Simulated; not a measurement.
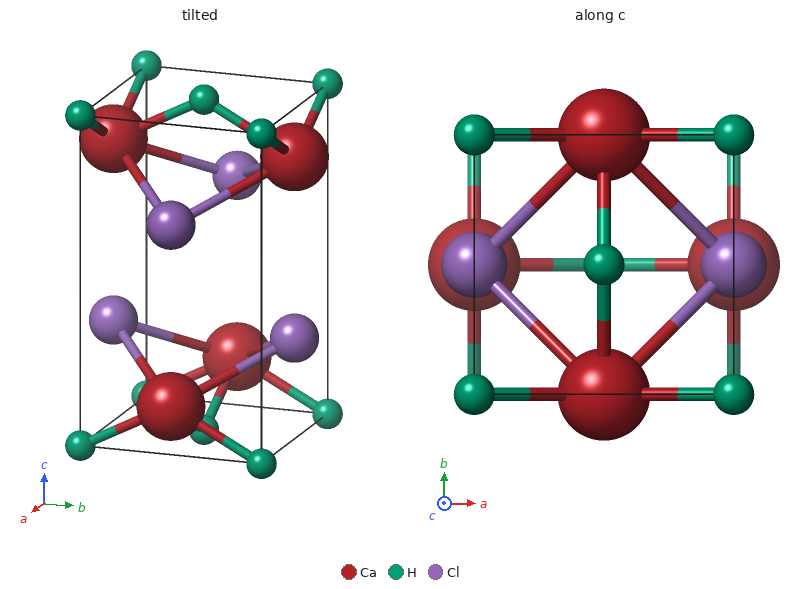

We look at a ball-and-stick model of the crystal slightly off an axis and along the c axis. The lines enclose the conventional unit cell; boundary atoms appear with their images. Cell: a = 3.80 Å, b = 3.80 Å, c = 6.77 Å, α = 90.00°, β = 90.00°, γ = 90.00°.

Note that this is a structure as deposited in the Crystallography Open Database, scaled to 96.1 % of the listed volume, and that it hasn't been relaxed. A calculation with the program used it as input.

> What can be read from this drawing?

The compound is CaHCl. It takes space group P4/nmm (No. 129) on a primitive tetragonal lattice. Its structure type: PbFCl type. One cell contains 2 Ca, 2 H, 2 Cl, 6 atoms in all. The Ca atoms are each bonded to five Cl and four H (about 2.9 to 3.1 Å to Cl, 2.1 Å to H). Around each H lie four Ca in a distorted tetrahedral arrangement at about 2.1 Å. Every Cl atom has five Ca at about 2.9 to 3.1 Å as neighbours. The contacts within bonding distance build CaHCl layers parallel to (001).

Calculation details: DFT, PAW plane waves, r2SCAN; 500 eV cutoff, Brillouin-zone sampling on a 7×7×4 mesh, Gaussian smearing of 0.024 eV, no spin polarisation.

> Is the electronic structure metallic or gapped?

An insulator at this level, with a gap of 4.79 eV on the k-mesh.

> State the Bader charges by element.

Ca +1.51 e; H -0.69 e; Cl -0.82 e.

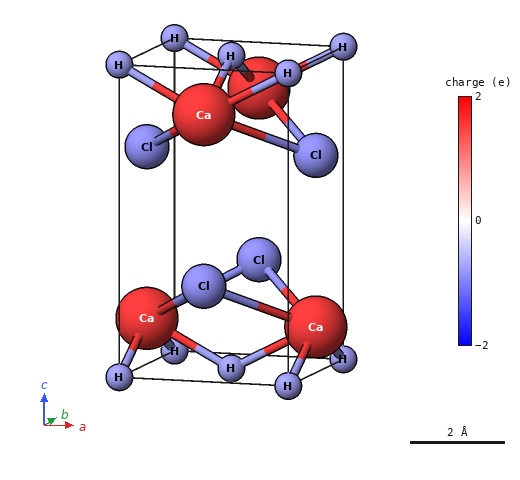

The atoms coloured by those charges. The run's cell of 6 atoms is drawn.

> Is the geometry at rest?

No. The largest force is 1.37 eV/Å, on Ca. The pressure is 5.6 GPa, so the cell would expand.

Timing: the run behind this (6 atoms in its input) needed 63 s of wall time on one thread (processor not recorded). The program was a development build.
